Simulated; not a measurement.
SiSn$_{15}$O$_{32}$ (cell with a defect)

```xyz
48
Lattice="4.8272 4.8272 -6.4763 -4.8272 4.8272 6.4763 4.8272 -4.8272 6.4763" Properties=species:S:1:pos:R:3 pbc="T T T"
Si    2.4136    2.4136    1.6191
Sn    2.4136    2.4136    4.7900
Sn    2.4136    2.4136    8.0954
Sn    2.4136    2.4136   -1.5519
Sn   -2.4136    2.4136    8.0954
Sn    2.4136   -2.4136    4.8572
Sn    2.4136   -2.4136    8.0954
Sn   -2.4136    2.4136    4.8572
Sn    0.0225    0.0225    0.0185
Sn    0.0225    0.0225    3.2196
Sn    4.8047    4.8047    0.0185
Sn    4.8047    4.8047    3.2196
Sn    0.0590    4.7682    0.0170
Sn    0.0590    4.7682    3.2212
Sn    4.7682    0.0590    0.0170
Sn    4.7682    0.0590    3.2212
O     1.0651    3.7621    1.6191
O     0.9351    3.8921    4.8768
O     5.7125   -0.8853    1.6191
O     5.7623   -0.9351    4.8377
O     5.7305    3.8523   -4.8572
O     0.9248   -0.9248    4.8572
O     0.9749   -0.9033    8.0954
O     0.9248   -0.9248   11.3335
O     3.7621    1.0651    1.6191
O     3.8921    0.9351    4.8768
O    -0.8853    5.7125    1.6191
O    -0.9351    5.7623    4.8377
O    -0.9033    0.9749    8.0954
O    -0.9248    0.9248   11.3335
O     3.8523    5.7305   -4.8572
O    -0.9248    0.9248    4.8572
O     1.5449    1.5449    0.2008
O     1.5449    1.5449    3.0373
O     1.4791    1.4791    6.4547
O     1.4791    1.4791    9.7362
O     1.5074    6.2813   -0.0005
O     1.5074    6.2814    3.2387
O     6.2813    1.5074   -0.0005
O     6.2814    1.5074    3.2387
O     3.2822    3.2822    0.2008
O     3.2822    3.2822    3.0373
O     3.3481    3.3481    6.4546
O     3.3481    3.3481   -3.2166
O    -1.5074    3.3730    6.4757
O     3.3198   -1.4541    3.2387
O     3.3730   -1.5074    6.4757
O    -1.4541    3.3198    3.2387
```

The calculation used DFT PBE, scalar-relativistic, plane waves, PAW.

Predict the valence pseudo-density and electron localisation function between the atoms.

Answer. Sn–O (2.09 Å): ρ is about 0.62 e/Å³ halfway; the ELF peaks at about 0.80 in the valence shell of O, 0.6 Å from its nucleus, and is about 0.25 at the midpoint; no localised pair shows between them.

Does the calculation make it a metal, or give it a gap?

Answer. It is gapped, with a Kohn–Sham gap of 1.6 eV on the k-point mesh, an upper bound to the gap of this method.

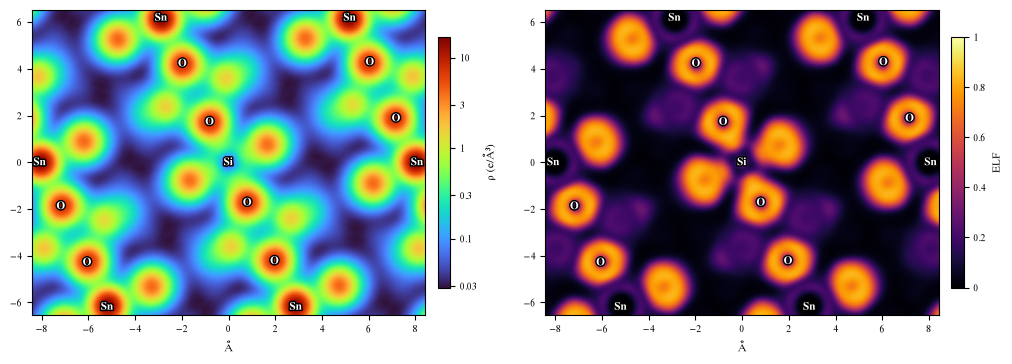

Computed valence pseudo-density and electron localisation function on the (111) plane of the calculation cell, in this order. Atoms just off the plane (Sn, 0.7 Å away and O, 0.4 Å away) can leave unmarked features too.

The density is the valence pseudo-density of a PAW calculation; it isn't the true density close to the nuclei.

The PBE relaxation behind this (48 atoms in its input) needed 47 s of wall time on 8 threads of Arm Neoverse V1, with a peak memory of 2.3 GiB. The command was `dft run input.yaml --threads 8 --pin off --max-ram 16384MiB --backend cpu --events-out ev --progress --plain --runs-dir out`. The host was shared, so the time is rough. The program was a development build.
